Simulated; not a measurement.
# TiS (P-6m2): equation of state

How stiff is TiS in PBE, and what volume does it want? The cell is scaled to several volumes.

Everything below comes from runs of the program. Logs are shortened: lines on timing, memory, paths and dates and some standing lists are left out, and cuts for length are marked.

### Step 1. The structure

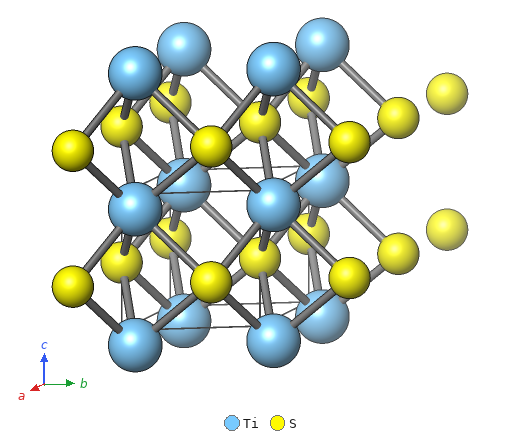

The structure, seen slightly off an axis (titanium blue, sulfur yellow).

The cell comes from a database or a generator and needn't be the stable form of this composition.

### Step 2. Equation of state, PBE

Potentials or basis: all-electron LAPW, scalar-relativistic.

This step only gathers the single runs of the series.

What came out:

```
Equilibrium volume                        : 14.89 Å³/atom
Bulk modulus at fixed shape and positions : 143 GPa
Pressure derivative of the bulk modulus   : 4.4
```

Energy against volume, from the lowest point:
```
volume (Å³/atom)  energy (meV/atom)
          13.978              28.00
          14.275              12.27
          14.572               3.16
          14.870               0.00
          15.167               2.17
          15.465               9.13
          15.762              20.38
```

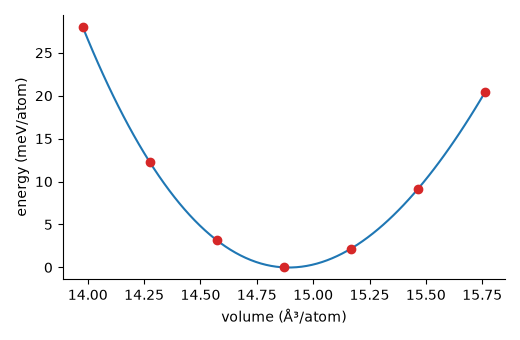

E(V) and its fit.

Caveat: the cell was scaled at fixed shape and fractional positions, which overstates the stiffness of a crystal with free parameters, most of all of layers and chains.

Cost: a run of the PBE equation of state behind this (2 atoms in its input) took 63 s (wall time) on one thread of Intel Xeon 6975P-C (Granite Rapids). The host was shared with other jobs. The program was a development build.
